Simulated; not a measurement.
Field-gradient calculation of Zr7AuO16 (charge −1) (part 2 of 2)

Continued. System: Zr7AuO16 (defect cell, 24 atoms in the cell, total charge −1). Method: DFT, PBE, plane waves, PAW, no spin polarisation; cutoff 120 eV, 3×3×3 k-mesh, Fermi–Dirac smearing of 0.01 eV. The structure derives from an entry of the Crystallography Open Database. Some settings of this run were made unusual or wrong on purpose.

Geometry of the input (Å; fractional positions):
```
0.0000  5.0700  5.0700
5.0700  0.0000  5.0700
5.0700  5.0700  0.0000
Au 0.0000  0.0000  0.0000
Zr -0.0000  0.0000  0.5000
Zr -0.0000  0.5000  0.0000
Zr -0.0000  0.5000  0.5000
Zr 0.5000  -0.0000  0.0000
Zr 0.5000  0.0000  0.5000
Zr 0.5000  0.5000  0.0000
Zr 0.5000  0.5000  0.5000
O  0.1250  0.1250  0.1250
O  0.1250  0.1250  0.6250
O  0.1250  0.6250  0.1250
O  0.1250  0.6250  0.6250
O  0.6250  0.1250  0.1250
O  0.6250  0.1250  0.6250
O  0.6250  0.6250  0.1250
O  0.6250  0.6250  0.6250
O  0.3750  0.3750  0.3750
O  0.3750  0.3750  0.8750
O  0.3750  0.8750  0.3750
O  0.3750  0.8750  0.8750
O  0.8750  0.3750  0.3750
O  0.8750  0.3750  0.8750
O  0.8750  0.8750  0.3750
O  0.8750  0.8750  0.8750
```

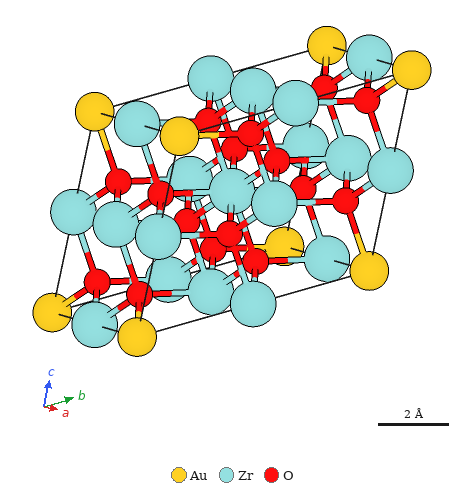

**Figure 1.** The input geometry (ball-and-stick view of the cell of the calculation, seen slightly off an axis).

### Output, continued
```
--- PAW observables at the nuclei: V_zz in 10²¹ V/m², potentials from the cell's mean, atoms counted from 1 ---
  atom   1  Au V_zz =    +0.000000   η = 0.0000   by run symmetry: forbidden   C_q = +0.0000 MHz
            electrostatic potential = -16388.412865 V   contact ρ = 13079306.881238 e/Å³
  atom   2  Zr V_zz =    -1.969180   η = 0.4921   by run symmetry: allowed   C_q = +8.3802 MHz
            electrostatic potential = -5911.636192 V   contact ρ = 490539.287786 e/Å³
  atom   3  Zr V_zz =    -1.969180   η = 0.4921   by run symmetry: allowed   C_q = +8.3802 MHz
            electrostatic potential = -5911.636192 V   contact ρ = 490539.287786 e/Å³
  atom   4  Zr V_zz =    -1.969180   η = 0.4921   by run symmetry: allowed   C_q = +8.3802 MHz
            electrostatic potential = -5911.636192 V   contact ρ = 490539.287786 e/Å³
  atom   5  Zr V_zz =    -1.969180   η = 0.4921   by run symmetry: allowed   C_q = +8.3802 MHz
            electrostatic potential = -5911.636192 V   contact ρ = 490539.287786 e/Å³
  atom   6  Zr V_zz =    -1.969180   η = 0.4921   by run symmetry: allowed   C_q = +8.3802 MHz
            electrostatic potential = -5911.636192 V   contact ρ = 490539.287786 e/Å³
  atom   7  Zr V_zz =    -1.969180   η = 0.4921   by run symmetry: allowed   C_q = +8.3802 MHz
            electrostatic potential = -5911.636192 V   contact ρ = 490539.287786 e/Å³
  atom   8  Zr V_zz =    -0.000000   η = 0.0000   by run symmetry: forbidden   C_q = +0.0000 MHz
            electrostatic potential = -5911.497461 V   contact ρ = 490536.673876 e/Å³
  atom   9  O  V_zz =    +1.778097   η = 0.0000   by run symmetry: allowed   C_q = -1.0998 MHz
            electrostatic potential = -600.017745 V   contact ρ = 2178.266640 e/Å³
  atom  10  O  V_zz =    +1.778097   η = 0.0000   by run symmetry: allowed   C_q = -1.0998 MHz
            electrostatic potential = -600.017745 V   contact ρ = 2178.266640 e/Å³
  atom  11  O  V_zz =    +1.778097   η = 0.0000   by run symmetry: allowed   C_q = -1.0998 MHz
            electrostatic potential = -600.017745 V   contact ρ = 2178.266640 e/Å³
  atom  12  O  V_zz =    +0.358431   η = 0.0000   by run symmetry: allowed   C_q = -0.2217 MHz
            electrostatic potential = -599.812663 V   contact ρ = 2177.009280 e/Å³
  atom  13  O  V_zz =    +1.778097   η = 0.0000   by run symmetry: allowed   C_q = -1.0998 MHz
            electrostatic potential = -600.017745 V   contact ρ = 2178.266640 e/Å³
  atom  14  O  V_zz =    +0.358431   η = 0.0000   by run symmetry: allowed   C_q = -0.2217 MHz
            electrostatic potential = -599.812663 V   contact ρ = 2177.009280 e/Å³
  atom  15  O  V_zz =    +0.358431   η = 0.0000   by run symmetry: allowed   C_q = -0.2217 MHz
            electrostatic potential = -599.812663 V   contact ρ = 2177.009280 e/Å³
  atom  16  O  V_zz =    +0.358431   η = 0.0000   by run symmetry: allowed   C_q = -0.2217 MHz
            electrostatic potential = -599.812663 V   contact ρ = 2177.009280 e/Å³
  atom  17  O  V_zz =    +0.358431   η = 0.0000   by run symmetry: allowed   C_q = -0.2217 MHz
            electrostatic potential = -599.812663 V   contact ρ = 2177.009280 e/Å³
  atom  18  O  V_zz =    +0.358431   η = 0.0000   by run symmetry: allowed   C_q = -0.2217 MHz
            electrostatic potential = -599.812663 V   contact ρ = 2177.009280 e/Å³
  atom  19  O  V_zz =    +0.358431   η = 0.0000   by run symmetry: allowed   C_q = -0.2217 MHz
            electrostatic potential = -599.812663 V   contact ρ = 2177.009280 e/Å³
  atom  20  O  V_zz =    +1.778097   η = 0.0000   by run symmetry: allowed   C_q = -1.0998 MHz
            electrostatic potential = -600.017745 V   contact ρ = 2178.266640 e/Å³
  atom  21  O  V_zz =    +0.358431   η = 0.0000   by run symmetry: allowed   C_q = -0.2217 MHz
            electrostatic potential = -599.812663 V   contact ρ = 2177.009280 e/Å³
  atom  22  O  V_zz =    +1.778097   η = 0.0000   by run symmetry: allowed   C_q = -1.0998 MHz
            electrostatic potential = -600.017745 V   contact ρ = 2178.266640 e/Å³
  atom  23  O  V_zz =    +1.778097   η = 0.0000   by run symmetry: allowed   C_q = -1.0998 MHz
            electrostatic potential = -600.017745 V   contact ρ = 2178.266640 e/Å³
  atom  24  O  V_zz =    +1.778097   η = 0.0000   by run symmetry: allowed   C_q = -1.0998 MHz
            electrostatic potential = -600.017745 V   contact ρ = 2178.266640 e/Å³
--- Band table (eV) ---
  k-point 0: bands = ["-111.1050", "-55.9574", "-55.9574", "-55.9574", "-39.1238", "-39.0084", "-38.9527", "-38.9527", "-38.9485", "-38.9485", "-38.9485", "-15.4667", "-15.4667", "-15.4667", "-14.8888", "-14.7498", "-14.7498", "-14.7498", "-14.2484", "-14.2484", "-14.2484", "-13.4464", "-13.4464", "-13.4464", "-13.4148", "-13.4148", "-13.4148", "-13.2973", "-13.2973", "-13.2549", "-13.2549", "-13.2549", "-11.2170", "-10.2603", "-10.2603", "-10.2603", "-10.1210", "-9.9078", "-9.9078", "-9.9078", "-9.7331", "-8.2909", "-8.2909", "-8.2909", "-8.0480", "-7.9854", "-7.9854", "-7.9854", "6.2128", "6.2128", "6.2128", "7.1910", "7.4667", "7.4667", "8.8279", "8.8279", "9.2710", "9.2710", "9.2710", "10.1203", "10.1203", "10.1203", "10.3057", "11.0608", "11.0608", "11.0608", "11.3371", "11.3371", "11.3371", "11.4404", "11.5377", "11.5377", "11.5377", "11.8478", "11.8478", "11.8478", "12.1282", "12.1282", "12.7947", "12.7947", "12.7947", "12.9224", "12.9224", "12.9224", "13.8440", "13.8440", "13.9863", "14.1294", "14.1294", "14.1294", "14.3718", "14.3718", "14.4111", "14.4111", "14.4111", "14.7530", "14.7530", "14.7530", "15.8968", "15.8968", "15.8968", "16.8362", "17.2367", "17.2367", "18.3271", "18.3271", "18.5427", "19.8579", "19.8579", "19.8579", "19.9430", "19.9430", "20.0346", "20.0346", "20.0346", "20.2002", "20.6673", "21.0908", "21.0908", "21.0908", "21.9788", "21.9788", "21.9788", "22.5403"]
  k-point 1: bands = ["-111.5260", "-56.4766", "-56.4766", "-56.3169", "-39.1312", "-38.9877", "-38.9819", "-38.9746", "-38.9746", "-38.9603", "-38.9603", "-15.3682", "-15.3682", "-15.3449", "-15.1114", "-14.8431", "-14.7435", "-14.7435", "-14.3037", "-14.3037", "-14.1518", "-13.9569", "-13.8344", "-13.8344", "-13.7357", "-13.6406", "-13.6406", "-13.5399", "-13.5399", "-13.5074", "-13.5074", "-13.3687", "-10.1756", "-9.9723", "-9.9723", "-9.9401", "-9.8018", "-9.6462", "-9.5428", "-9.5428", "-9.2683", "-8.7688", "-8.7544", "-8.7544", "-8.6157", "-8.6157", "-8.6138", "-8.3601", "7.0335", "7.0335", "7.4607", "7.5879", "7.5879", "8.0318", "8.0928", "8.0928", "8.7666", "8.7666", "9.1108", "9.5118", "9.5118", "9.7614", "10.0242", "10.0242", "10.0720", "10.2854", "10.2854", "10.4939", "10.5525", "10.8252", "10.8252", "10.9396", "10.9396", "11.1943", "11.3319", "12.0660", "12.1255", "12.1255", "12.4532", "12.4532", "12.5482", "12.9428", "12.9478", "12.9478", "13.2134", "13.2134", "13.3237", "13.3237", "13.4012", "13.4567", "13.4847", "13.4847", "13.6312", "13.6312", "13.8041", "13.8579", "14.4217", "14.4217", "14.9494", "14.9494", "15.1533", "17.5604", "18.3520", "18.3520", "19.2752", "19.2752", "19.3324", "19.5061", "19.5061", "19.5366", "19.5474", "20.1552", "20.1552", "20.2602", "20.2602", "20.5262", "20.7437", "20.8586", "20.8676", "20.8676", "21.3677", "21.5848", "21.5848", "22.0979"]
  k-point 2: bands = ["-111.6975", "-56.6540", "-56.6540", "-56.4548", "-39.1316", "-38.9904", "-38.9844", "-38.9723", "-38.9659", "-38.9658", "-38.9658", "-15.2952", "-15.2952", "-14.8289", "-14.7387", "-14.7387", "-14.7026", "-14.5307", "-14.3799", "-14.3799", "-14.2625", "-14.1783", "-14.1763", "-13.9709", "-13.9709", "-13.9409", "-13.9409", "-13.9327", "-13.7677", "-13.7677", "-13.5753", "-13.5626", "-9.9449", "-9.9449", "-9.7513", "-9.6444", "-9.5633", "-9.5633", "-9.5452", "-9.4500", "-9.3636", "-9.0069", "-9.0069", "-8.8581", "-8.8302", "-8.8302", "-8.7664", "-8.6697", "7.1771", "7.3560", "7.6549", "7.8023", "7.8023", "7.8477", "8.6536", "8.9765", "8.9765", "9.0401", "9.2135", "9.2399", "9.2399", "9.6241", "9.6946", "9.8345", "9.9365", "10.1752", "10.1752", "10.3546", "10.3602", "10.3602", "10.5058", "10.5974", "10.7127", "10.7127", "11.1962", "11.4173", "11.4173", "11.9880", "12.1134", "12.1134", "12.3796", "12.4244", "12.4244", "12.4343", "12.4906", "12.5577", "13.2943", "13.3143", "13.4464", "13.5765", "13.5796", "13.5796", "13.9171", "14.0615", "14.0615", "14.2342", "14.3562", "14.3562", "14.8893", "14.8893", "14.9449", "17.8146", "18.1763", "18.4017", "18.5195", "18.5642", "18.5642", "18.8391", "18.9089", "19.1191", "19.2077", "19.8230", "20.4599", "20.4599", "20.7064", "20.7064", "20.8063", "21.0377", "21.0738", "21.0738", "21.3958", "21.5756", "21.7866", "21.7866"]
  k-point 3: bands = ["-111.6840", "-56.9386", "-56.4199", "-56.3252", "-39.1334", "-38.9838", "-38.9835", "-38.9766", "-38.9748", "-38.9694", "-38.9672", "-15.0852", "-15.0752", "-14.9757", "-14.9339", "-14.8411", "-14.7107", "-14.6346", "-14.6049", "-14.5646", "-14.4036", "-14.1462", "-14.0439", "-14.0310", "-13.9477", "-13.7794", "-13.7746", "-13.7096", "-13.7094", "-13.6808", "-13.6589", "-13.5018", "-9.7140", "-9.6966", "-9.6299", "-9.5561", "-9.5432", "-9.4424", "-9.2983", "-9.2906", "-9.2590", "-9.1981", "-9.1084", "-9.0945", "-9.0063", "-8.9079", "-8.8566", "-8.6541", "7.4742", "7.6338", "7.9628", "7.9712", "7.9768", "8.1907", "8.7315", "8.9281", "8.9513", "9.0485", "9.1009", "9.1503", "9.1850", "9.2243", "9.4362", "9.5946", "9.6684", "9.7204", "9.9099", "10.1394", "10.3668", "10.4062", "10.4434", "10.8073", "10.8109", "10.9195", "11.1554", "11.6251", "11.7040", "11.7087", "11.9002", "12.1697", "12.3175", "12.4073", "12.5219", "12.7052", "12.7063", "12.8738", "13.0385", "13.2875", "13.3655", "13.3852", "13.4463", "13.4945", "13.8219", "13.9750", "14.3176", "14.4157", "14.5527", "14.9088", "14.9227", "15.0944", "15.2355", "18.3006", "18.6625", "18.8228", "18.8633", "18.8721", "19.0132", "19.1596", "19.2955", "19.4293", "19.6549", "19.8822", "19.9688", "20.0335", "20.6593", "20.7615", "20.9458", "21.0454", "21.1174", "21.1384", "21.3948", "21.4732", "21.8555", "22.0285"]
--- Löwdin populations: 24 sites ---
  site symbol       q [e]
     0     Au     18.0003
     1     Zr     10.6776
     2     Zr     10.6776
     3     Zr     10.6776
     4     Zr     10.6776
     5     Zr     10.6776
     6     Zr     10.6776
     7     Zr     10.7032
     8      O      6.6672
     9      O      6.6672
    10      O      6.6672
    11      O      6.6566
    12      O      6.6672
    13      O      6.6566
    14      O      6.6566
    15      O      6.6566
    16      O      6.6566
    17      O      6.6566
    18      O      6.6566
    19      O      6.6672
    20      O      6.6566
    21      O      6.6672
    22      O      6.6672
    23      O      6.6672
  spilling = 0.003203 (of n_electrons = 200.000000)
```

### File populations.tsv
```
# site	symbol	l	j	q
# orbitals = lowdin
# n_electrons = 200.000000
# spilling = 0.003203
0	Au	0_5S	-	1.984284
0	Au	0_6S	-	0.620651
0	Au	1_5P	-	5.983222
0	Au	2_5D	-	9.412155
1	Zr	0_4S	-	1.939927
1	Zr	0_5S	-	0.444457
1	Zr	1_4P	-	5.972218
1	Zr	2_4D	-	2.321002
2	Zr	0_4S	-	1.939927
2	Zr	0_5S	-	0.444457
2	Zr	1_4P	-	5.972218
2	Zr	2_4D	-	2.321002
3	Zr	0_4S	-	1.939927
3	Zr	0_5S	-	0.444457
3	Zr	1_4P	-	5.972218
3	Zr	2_4D	-	2.321002
4	Zr	0_4S	-	1.939927
4	Zr	0_5S	-	0.444457
4	Zr	1_4P	-	5.972218
4	Zr	2_4D	-	2.321002
5	Zr	0_4S	-	1.939927
5	Zr	0_5S	-	0.444457
5	Zr	1_4P	-	5.972218
5	Zr	2_4D	-	2.321002
6	Zr	0_4S	-	1.939927
6	Zr	0_5S	-	0.444457
6	Zr	1_4P	-	5.972218
6	Zr	2_4D	-	2.321002
7	Zr	0_4S	-	1.936146
7	Zr	0_5S	-	0.440381
7	Zr	1_4P	-	5.967529
7	Zr	2_4D	-	2.359191
8	O	0_2S	-	1.843930
8	O	1_2P	-	4.823283
9	O	0_2S	-	1.843930
9	O	1_2P	-	4.823283
10	O	0_2S	-	1.843930
10	O	1_2P	-	4.823283
11	O	0_2S	-	1.807071
11	O	1_2P	-	4.849488
12	O	0_2S	-	1.843930
12	O	1_2P	-	4.823283
13	O	0_2S	-	1.807071
13	O	1_2P	-	4.849488
14	O	0_2S	-	1.807071
14	O	1_2P	-	4.849488
15	O	0_2S	-	1.807071
15	O	1_2P	-	4.849488
16	O	0_2S	-	1.807071
16	O	1_2P	-	4.849488
17	O	0_2S	-	1.807071
17	O	1_2P	-	4.849488
18	O	0_2S	-	1.807071
18	O	1_2P	-	4.849488
19	O	0_2S	-	1.843930
19	O	1_2P	-	4.823283
20	O	0_2S	-	1.807071
20	O	1_2P	-	4.849488
21	O	0_2S	-	1.843930
21	O	1_2P	-	4.823283
22	O	0_2S	-	1.843930
22	O	1_2P	-	4.823283
23	O	0_2S	-	1.843930
23	O	1_2P	-	4.823283
```

### What the run reported

```json
{"quantity": "outcome", "value": "converged"}
{"quantity": "electrons treated", "value": "200"}
{"quantity": "free energy", "value": "−50688.7007 eV"}
{"quantity": "Fermi energy", "value": "15.101 eV"}
{"quantity": "pressure", "value": "107.07 GPa"}
{"quantity": "field gradient V_zz (10²¹ V/m²)", "value": "Au 0.0000, Zr −1.97, Zr −1.97, Zr −1.97, Zr −1.97, Zr −1.97, Zr −1.97, Zr 0.0000 (the first 8 of 24 sites)"}
{"quantity": "largest force (length of the vector)", "value": "0.562 eV/Å"}
{"quantity": "hardware", "value": "1 thread of Arm Neoverse V2, 24 GiB of memory available, shared host"}
{"quantity": "wall time", "value": "7.5 s"}
{"quantity": "peak memory", "value": "0.45 GiB"}
```

A setting was made wrong on purpose: a cutoff far too low (`basis.ecutwfc`). The plane-wave basis is far from complete, so energies, forces and above all the stress are wrong. The program still converged, but the numbers can't be taken as results for the intended system. Warnings of the run: the cutoff is below the recommended one; the field gradients leave out spin–orbit coupling.
